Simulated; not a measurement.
# Ta2N: what the fields show

The calculation's input:

```
crystal:
  lattice:
    - [3.112861506, 0.0, 0.0]
    - [-1.556430753, 2.6958171426, 0.0]
    - [0.0, 0.0, 4.869841]
  atoms:
    - { symbol: Ta, position: [0.3333333333, 0.6666666667, 0.254711] }
    - { symbol: Ta, position: [0.6666666667, 0.3333333333, 0.745289] }
    - { symbol: "N", position: [0.0, 0.0, 0.0] }
hamiltonian:
  xc: pbesol
  pseudopotentials: { kind: paw }
kpoints:
  mp_grid: { grid: [10, 10, 6] }
scf:
  occupations: { method: fermi_dirac, width: 0.05 }
output:
  forces: true
  stress: true
  eigenvalues: true
  write_density: true
  write_potential: true
  elf: true
  volumetric_format: npy
relax:
  f_tol: 0.01
  max_steps: 40
  cell: { stress_tol: 0.05, p_target: 5.0 }
```

Run with:

```sh
dft run input.yaml --threads 2 --pin off --max-ram 5632MiB --backend cpu --events-out ev --progress --plain --runs-dir out
```

Below, planes, directions and counts refer to the conventional cell (a = 3.06 Å, b = 3.06 Å, c = 4.81 Å, α = 90.00°, β = 90.00°, γ = 120.00°).

The fields are those of the run's last geometry, not of the input's.

Space group P-3m1; a cell that goes back to a database of computed crystals (as listed there, or changed since), not necessarily the ambient phase; computed pressure about 5 GPa in this cell.

Theory: Kohn-Sham DFT of a periodic cell, PBEsol, built-in PAW.

Core electrons are frozen (PAW), and the valence fields are smoothed inside the atomic spheres.

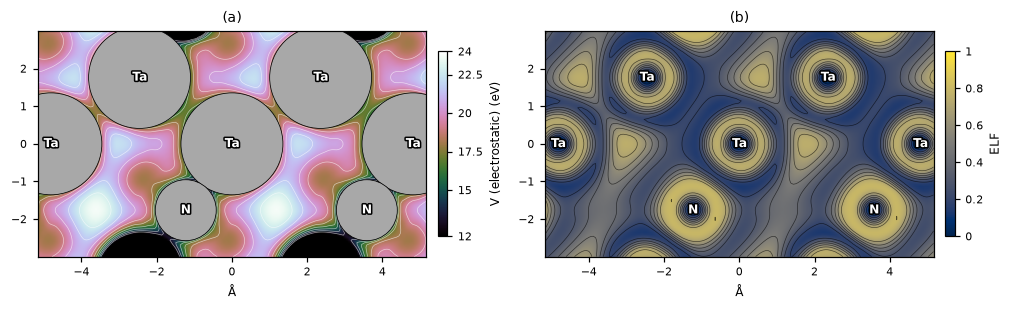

Figure 1. (a) electrostatic potential (local pseudopotential plus Hartree) felt by an electron; (b) ELF on the (110) plane of the conventional cell. Grey discs cover the atomic cores in the potential map.

What do the fields say about this system?

Answer.
- Atoms in the plane: Ta and N.
- Ta–N (2.15 Å): the ELF peaks at about 0.80 in the valence shell of N, 0.6 Å from its nucleus, and drops to about 0.20 between the two atoms; no localised pair shows between them.
- Ta–Ta (2.94 Å): the ELF is about 0.35 at the midpoint.
- Ta–Ta (3.02 Å): the ELF is about 0.20 at the midpoint: no shared electron pair shows on this line.
- The ELF has a maximum of about 0.75 in the space between the atoms, 1.8 Å from four Ta atoms, on no atom or two-centre bond.
- The features right at Ta lie inside the PAW spheres, where the map follows smoothed inner orbitals and isn't to be read closely.
- Outside the cores the potential energy rises away from the atoms and is highest about 2.1 Å from the nearest atoms; its zero is arbitrary.

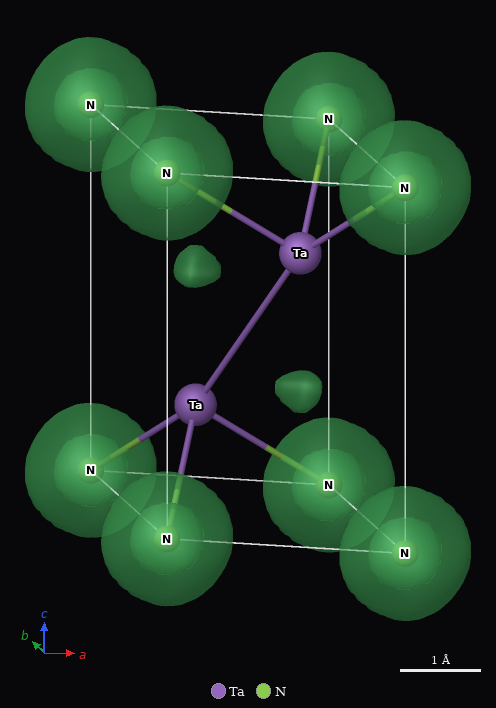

Figure 2. Isosurface of the electron localisation function at 0.7 (green), seen at an oblique angle. Core shells and regions of very low density are left out. Sticks mark near contacts.

Identify the bonds, lone pairs and shells in this picture.

Answer. At this value the surface marks out one region wrapped around N (its valence shell) and two pockets between the atoms, centred on no nucleus (multi-centre or interstitial), counted in one cell of 3 atoms. Regions shared between cells count once.

Metal or insulator at this level of theory?

Answer. It has no gap at the Fermi level in this calculation; for some compounds with open d or f shells that is a failure of the functional, or of the magnetic order tried, and not a property.

Timing: the PBEsol cell relaxation behind this (3 atoms in its input) took 33 s of wall time on 2 threads of Intel Xeon at 2.5 GHz (Skylake/Cascade Lake), with a peak memory of 0.4 GiB. The host was shared, and the program was a development build.
